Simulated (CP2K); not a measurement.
System: CdS, space group P6_3mc (No. 186).

The given structure:
```cif
data_structure
_symmetry_space_group_name_H-M 'P 1'
_symmetry_Int_Tables_number 1
_cell_length_a 4.1500
_cell_length_b 4.1500
_cell_length_c 6.7370
_cell_angle_alpha 90.000
_cell_angle_beta 90.000
_cell_angle_gamma 120.000
_cell_volume 100.48
loop_
_atom_site_label
_atom_site_type_symbol
_atom_site_fract_x
_atom_site_fract_y
_atom_site_fract_z
_atom_site_occupancy
Cd1 Cd 0.66667 0.33333 0.50000 1
Cd2 Cd 0.33333 0.66667 0.00000 1
S1 S 0.66667 0.33333 0.87500 1
S2 S 0.33333 0.66667 0.37500 1
```

Computed with CP2K 2026.2: DFT in Gaussian orbitals with a plane-wave density, no spin polarisation; energies at scaled volumes of the given cell, shape and fractions fixed, counted from the fit's minimum, third-order Birch-Murnaghan fit. Level: PBE.

- k mesh: 7×7×4
- occupations: Fermi–Dirac
- smearing width: 0.05 eV
- potentials: GTH PBE with UZH TZVP basis
- density cutoff: 6123 eV
- program settings: ngrids 4, basis sets Cd TZVP-MOLOPT-PBE-GTH-q12, basis sets S TZVP-MOLOPT-PBE-GTH-q6, cutoff ry 450 Ry, rel cutoff ry 60 Ry

Predict the energy and pressure against volume. The volume takes the values 23.61, 24.12, 24.62, 25.12, 25.62, 26.13, 26.63 Å³/atom.

A third-order Birch–Murnaghan fit gives V0 = 26.26 Å³/atom, B0 = 53.8 GPa and B′ = 4.5. The energy is 54.37 meV/atom at volume 23.61 Å³/atom and 0.85 meV/atom at 26.63 Å³/atom; the lowest computed point is at volume 26.13 Å³/atom (0.11 meV/atom), in a single well. The pressure falls from 7.26 GPa at volume 23.61 Å³/atom to −0.73 GPa at 26.63 Å³/atom, and changes sign near 26.26 Å³/atom.

| volume (Å³/atom) | energy (meV/atom) | pressure (GPa) |
| --- | --- | --- |
| 23.61 | 54.37 | 7.26 |
| 24.12 | 34.32 | 5.55 |
| 24.62 | 19.36 | 4.01 |
| 25.12 | 8.97 | 2.63 |
| 25.62 | 2.70 | 1.39 |
| 26.13 | 0.11 | 0.28 |
| 26.63 | 0.85 | −0.73 |

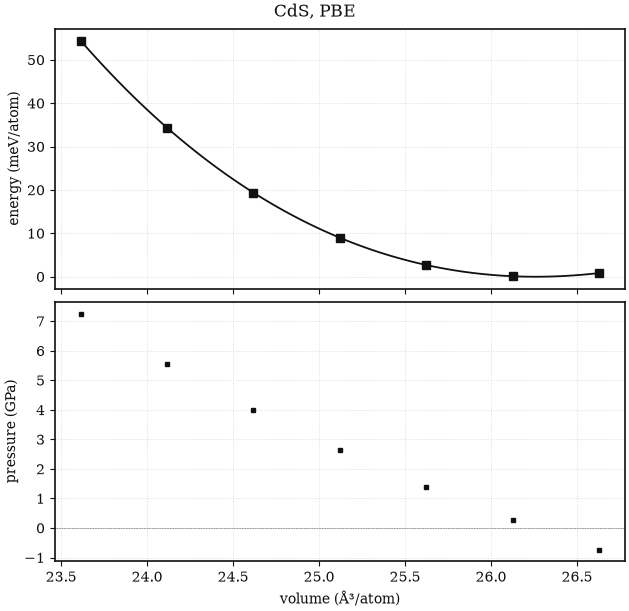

Keep in mind: the atomic fractions, and in a volume scan the shape, are frozen while scaling, which makes layered, chain and framework solids too stiff.

Run time: the PBE equation of state behind this (4 atoms in its input) needed 4.2 min on one thread of Arm Neoverse V1. The host was shared with other jobs, which can slow a run.
